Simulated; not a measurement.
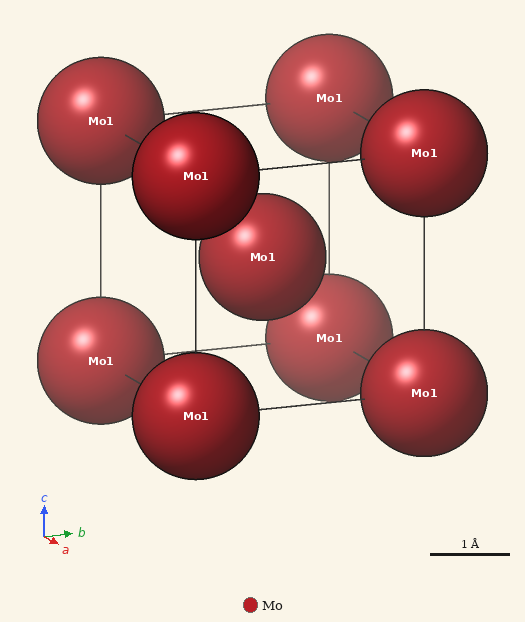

Figure 1. The structure as given in the input (spheres-only view of the cell 2 times as large as that of the calculation, set on its symmetry axes, seen slightly off an axis; atoms are numbered from 1 in the order of the input).

## Mo: a changed input and its effect

System: Mo (1 atom in the cell).
Method of the first run: DFT with PBE, PAW plane waves, no spin polarisation.

The structure derives from an entry of the Crystallography Open Database. Text and figures count atoms from 1; the logs count them from 0 in places.

**The input, the first run**
```yaml
crystal:
  lattice:
    - [-1.565323, 1.565323, 1.565323]
    - [1.565323, -1.565323, 1.565323]
    - [1.565323, 1.565323, -1.565323]
  atoms:
    - { symbol: Mo, position: [0.0, 0.0, 0.0] }
  symmetry: { tolerance: 0.0003 }
kpoints:
  mp_grid: { grid: [8, 8, 8], shift: [0, 0, 0] }
magnetization:
  spin_polarized: false
scf:
  occupations: { method: fermi_dirac }
hamiltonian:
  pseudopotentials: { kind: paw }
  xc: pbe
basis:
  ecutwfc: 420
output:
  forces: true
  stress: true
  eigenvalues: true
```

Command:
```bash
dft run input.yaml --threads 1 --pin off --max-ram 2560MiB --backend cpu --events-out ev --progress --plain --runs-dir out
```

Hardware: 1 thread of an Arm (aarch64) CPU, shared host.

**Output, shortened to warnings, some set-up lines, iterations and results (the first run)**
```
Basis set: ecut = 420 eV, 321 PW (Γ), exchange–correlation on 40×40×40 points (8 copies of the dense FFT grid, shifted against one another)
Symmetry: 48 space group operations
k-points: 29 of 512
Initial density: superposition of atomic densities (neutral atoms: chi_scale 0, normalization atom), corrected by the library's trained network
[...]
SCF iter   1: F=—  HF=-4956.001531 eV  |F-HF|=—  |Δ(HF+E_count)|=         —  Δρ=2.57e-3  dr2=4.60e-4  ethr=1.77e-3  ⟨swp⟩=4.9  Hψ=1850  notcnv=0
SCF iter   2: F=—  HF=-4956.001550 eV  |F-HF|=—  |Δ(HF+E_count)|=   1.93e-5  Δρ=1.28e-3  dr2=9.05e-5  ethr=3.29e-6  ⟨swp⟩=2.4  Hψ=702  notcnv=0
SCF iter   3: F=—  HF=-4956.001565 eV  |F-HF|=—  |Δ(HF+E_count)|=   1.44e-5  Δρ=2.59e-4  dr2=8.41e-6  ethr=6.46e-7  ⟨swp⟩=2.1  Hψ=523  notcnv=0
SCF iter   4: F=—  HF=-4956.001562 eV  |F-HF|=—  |Δ(HF+E_count)|=   2.32e-6  Δρ=5.81e-5  dr2=1.69e-7  ethr=6.01e-8  ⟨swp⟩=2.6  Hψ=473  notcnv=0
SCF iter   5: F=-4956.001562 eV  HF=-4956.001562 eV  |F-HF|=1.03e-8  |Δ(HF+E_count)|=   3.73e-9  Δρ=1.88e-5  dr2=1.82e-8  ethr=1.21e-9  ⟨swp⟩=2.0  Hψ=519  notcnv=0
SCF iter   6: F=-4956.001562 eV  HF=-4956.001562 eV  |F-HF|=1.05e-9  |Δ(HF+E_count)|=   4.88e-9  Δρ=6.49e-6  dr2=1.85e-9  ethr=1.30e-10  ⟨swp⟩=1.8  Hψ=1016  notcnv=0
SCF 1 converged in 6 iterations: F = -4956.001562 eV  dr2 = 1.85e-9
SCF converged after 6 iterations
Free energy (F): -4956.001562 eV
Harris-Foulkes:  -4956.001562 eV  (|F-HF|=1.05e-9)
Internal energy: -4955.974355 eV  (E = F + TS)
E sigma→0 (E₀):  -4955.987959 eV
Entropy (-TS):   -0.027207 eV (-27.207 meV/atom)
Fermi energy:    21.474645 eV
--- Per-component energies (eV) ---
  E_band       = -48.559904
  E_kinetic    = 442.002207
  E_local      = -770.421710  (includes V_loc(G=0)·N_el)
  E_nonlocal   = 142.729602
  E_hartree    = 255.383380
  E_xc         = -183.932339
  E_vxc        = -229.609760  (∫ρ·V_xc dr)
  E_paw        = -3201.320175  (= ΣΔE_a)
  E_vpaw       = -144.026276  (= ΣTr[D̂ρ^β])
  E_aug_tail   = 0.000045  (compensation charges beyond the density's cutoff)
  E_ewald      = -1640.415367
  E_smearing   = -0.027207  (= −TS)
  E_closure    = 0.000000  (closes the sum)
  Σ components = -4956.001562   (vs F -4956.001562, Δ=0.00e0)
--- Forces (eV/Å), atoms counted from 1 ---
  atom   1  Mo    -0.00000000     0.00000000     0.00000000
  max |Σ_I F_I| component: 2.67e-32 eV/Å
--- Stress (GPa, compression-positive) ---
        8.259273       0.000000      -0.000000
        0.000000       8.259273      -0.000000
       -0.000000      -0.000000       8.259273
  P = ⅓ Tr σ = 8.2593 GPa (82.593 kbar)
```

For the second run the input was changed thus:
```diff
-    - { symbol: Mo, position: [0.0, 0.0, 0.0] }
+    - { symbol: Mo, position: [0.0, 0.0, 0.0], spin: 2.0 }
-  spin_polarized: false
+  spin_polarized: true
+  write_density: true
+  write_potential: true
+  elf: true
+  volumetric_format: npy
```

How does the second run compare with the first run?

The energy is the same within 0.01 meV per atom. With spin allowed, the absolute moment of the cell comes to 0.00 μB. The SCF takes 10 iterations against 6. The two runs start from different initial densities, which also moves the count.

**Output, shortened to warnings, some set-up lines, iterations and results (the second run)**
```
WARN: the starting moments were not kept: the SCF closed with an absolute magnetisation of 4.5e-8 μB, where they sum to 2 μB in size (1 site). That is at most 0.1 of that sum. Measured as dr2_m measures the in/out step, that magnetisation stands 7.4e-16 eV from none, at or under the dr2_threshold of 1.0e-7 eV: it is no larger than a step whose dr2_m would equal this threshold. The system may hold …
Basis set: ecut = 420 eV, 321 PW (Γ), exchange–correlation on 40×40×40 points (8 copies of the dense FFT grid, shifted against one another)
Symmetry: 48 space group operations
k-points: 29 of 512
Initial density: superposition of atomic densities (chi_scale 0.1, normalization cell)
[...]
SCF iter   1: F=—  HF=-4957.107343 eV  |F-HF|=—  |Δ(HF+E_count)|=         —  Δρ=1.17e-1 (↑1.17e-1 ↓6.14e-2)  dr2=1.58e0  dr2_m=8.50e-1  M=0.193 μB ∫|m|=0.193 μB  β_m=0.30  …
SCF iter   2: F=—  HF=-4956.267310 eV  |F-HF|=—  |Δ(HF+E_count)|=   8.40e-1  Δρ=7.33e-2 (↑7.33e-2 ↓4.66e-2)  dr2=3.80e-1  dr2_m=4.23e-1  M=0.166 μB ∫|m|=0.166 μB  β_m=0.49  …
SCF iter   3: F=—  HF=-4956.000221 eV  |F-HF|=—  |Δ(HF+E_count)|=   2.67e-1  Δρ=1.69e-2 (↑1.67e-2 ↓1.69e-2)  dr2=6.01e-3  dr2_m=3.51e-2  M=0.079 μB ∫|m|=0.079 μB  β_m=0.66  …
SCF iter   4: F=—  HF=-4956.001147 eV  |F-HF|=—  |Δ(HF+E_count)|=   9.26e-4  Δρ=1.43e-3 (↑1.39e-3 ↓1.43e-3)  dr2=1.16e-4  dr2_m=2.25e-4  M=0.015 μB ∫|m|=0.015 μB  β_m=0.82  …
SCF iter   5: F=—  HF=-4956.001506 eV  |F-HF|=—  |Δ(HF+E_count)|=   3.59e-4  Δρ=4.39e-4 (↑4.39e-4 ↓3.68e-4)  dr2=8.27e-6  dr2_m=2.08e-5  M=0.005 μB ∫|m|=0.005 μB  β_m=0.91  …
SCF iter   6: F=—  HF=-4956.001561 eV  |F-HF|=—  |Δ(HF+E_count)|=   5.54e-5  Δρ=6.14e-5 (↑3.58e-5 ↓6.14e-5)  dr2=1.21e-7  dr2_m=3.21e-7  M=0.000 μB ∫|m|=0.001 μB  β_m=0.95  …
SCF iter   7: F=—  HF=-4956.001562 eV  |F-HF|=—  |Δ(HF+E_count)|=   8.19e-7  Δρ=1.04e-5 (↑8.83e-6 ↓1.04e-5)  dr2=1.42e-8  dr2_m=9.14e-9  M=0.000 μB ∫|m|=0.000 μB  β_m=0.88  …
SCF iter   8: F=—  HF=-4956.001562 eV  |F-HF|=—  |Δ(HF+E_count)|=   1.20e-8  Δρ=1.97e-6 (↑1.72e-6 ↓1.97e-6)  dr2=1.03e-9  dr2_m=2.30e-10  M=0.000 μB ∫|m|=0.000 μB  β_m=0.94  …
SCF iter   9: F=—  HF=-4956.001562 eV  |F-HF|=—  |Δ(HF+E_count)|=  8.17e-10  Δρ=1.85e-7 (↑1.18e-7 ↓1.85e-7)  dr2=8.43e-12  dr2_m=1.38e-12  M=0.000 μB ∫|m|=0.000 μB  β_m=0.97  …
SCF iter  10: F=-4956.001562 eV  HF=-4956.001562 eV  |F-HF|=9.09e-13  |Δ(HF+E_count)|=  1.82e-12  Δρ=4.20e-8 (↑4.20e-8 ↓3.76e-8)  dr2=9.50e-13  dr2_m=6.00e-15  M=0.000 μB …
SCF 1 converged in 10 iterations: F = -4956.001562 eV  dr2 = 9.50e-13
WARN: the starting moments were not kept: the SCF closed with an absolute magnetisation of 4.5e-8 μB, where they sum to 2 μB in size (1 site). That is at most 0.1 of that sum. Measured as dr2_m measures the in/out step, that magnetisation stands 7.4e-16 eV from none, at or under the dr2_threshold …
SCF converged after 10 iterations
Magnetization: 0.0000 μB (7.0000 up, 7.0000 down)
Absolute magnetization: 0.0000 μB (∫|ρ↑−ρ↓|, with the PAW one-centre terms)
Spin contamination: 0.0000 ħ² per cell (⟨S²⟩ above its minimum at these occupations)
Per-site moments (μB) at R_I (Å): [(2.2260728050327722e-8, 1.118377823580657)]
Free energy (F): -4956.001562 eV
Harris-Foulkes:  -4956.001562 eV  (|F-HF|=9.09e-13)
Internal energy: -4955.974356 eV  (E = F + TS)
E sigma→0 (E₀):  -4955.987959 eV
Entropy (-TS):   -0.027207 eV (-27.207 meV/atom)
Fermi energy:    21.474656 eV
--- Per-component energies (eV) ---
  E_band       = -48.559514
  E_kinetic    = 442.001910
  E_local      = -770.420828  (includes V_loc(G=0)·N_el)
  E_nonlocal   = 142.729336
  E_hartree    = 255.382873
  E_xc         = -183.932315
  E_vxc        = -229.609733  (∫ρ·V_xc dr)
  E_paw        = -3201.320010  (= ΣΔE_a)
  E_vpaw       = -144.026019  (= ΣTr[D̂ρ^β])
[...]
```

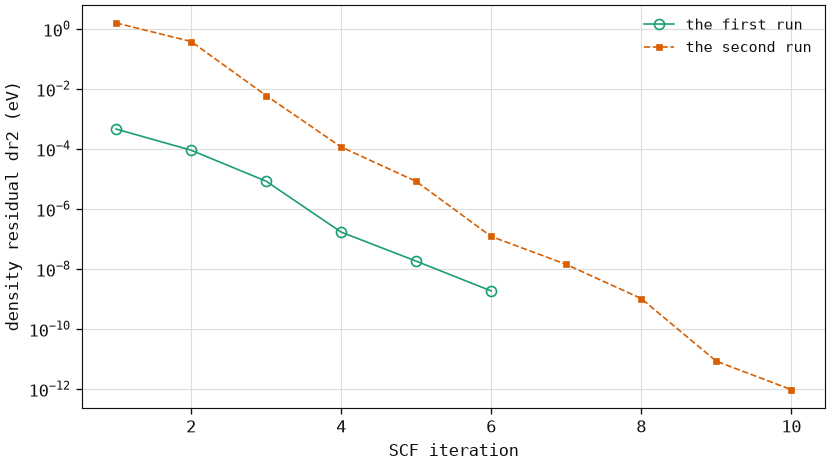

Figure 2. Convergence of the two runs: density residual dr2 against the SCF iteration. The first run takes 6 iterations in all, and the second run takes 10.

**The two runs side by side**

| quantity | the first run | the second run |
| --- | --- | --- |
| outcome | converged | converged |
| free energy per atom (eV) | −4956.0016 | −4956.0016 |
| energy per atom, smearing taken to zero (eV) | −4955.9880 | −4955.9880 |
| pressure (GPa) | 8.26 | 8.26 |
| largest force (eV/Å) | 0.000 | 0.000 |
| SCF iterations | 6 | 10 |
| irreducible k-points | 29 | 29 |
| plane waves at Γ | 321 | 321 |
| net moment of the cell (μB) | – | 0.00 |
| absolute moment of the cell (μB) | – | 0.00 |

For both runs: The cell is under a pressure of 8.3 GPa at this level, so it is not at its volume of zero pressure. For the second run: Warnings: starting moments were lost or changed.

Time and hardware: of two timed runs behind this, the shorter needed 0.44 s of wall time and the longer 1.2 s, on one thread (processor not recorded). The program was a development build.
